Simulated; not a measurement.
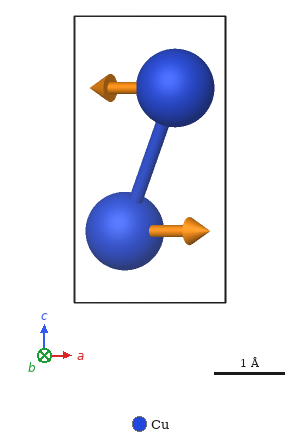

The lowest optical mode of solid Cu at 1.02 times its rest volume, space group P6₃/mmc (No. 194), at the zone centre. The orange arrows are the displacements of the atoms (eigenvector over the root of the mass), of arbitrary overall length and sign. A ball-and-stick model of the cell of the calculation, seen along the b axis.

The calculation used an electronic-structure code, DFT LDA, scalar-relativistic, plane waves, PAW. (plane-wave cutoff 420 eV; k-point mesh 18 × 18 × 10; occupations fermi dirac; smearing width 0.15 eV; no spin polarisation)

The frequencies depend somewhat on the k-mesh and the smearing.

Question: Is the structure stable against all modes at this point?

Answer: Yes: this softest mode has a real frequency, and so have all others here. That speaks for this wave vector alone: the rest of the zone isn't judged here. This is the E₂g mode (doubly degenerate; one member of the set is drawn) at 110 cm⁻¹, the lowest optical level, Raman-active by symmetry. All motion is along a; atoms of one kind move against one another, with no net shift of their sublattice.

Timing: the LDA phonon run behind this took 29 s (wall time) on one thread of AMD EPYC 9R45 (Zen 5), with a peak memory of 1.2 GiB. The command was `dft run input.yaml --threads 1 --pin off --max-ram 3072MiB --backend cpu --events-out ev --progress --plain --runs-dir out`. The host was shared, and the program was a development build.
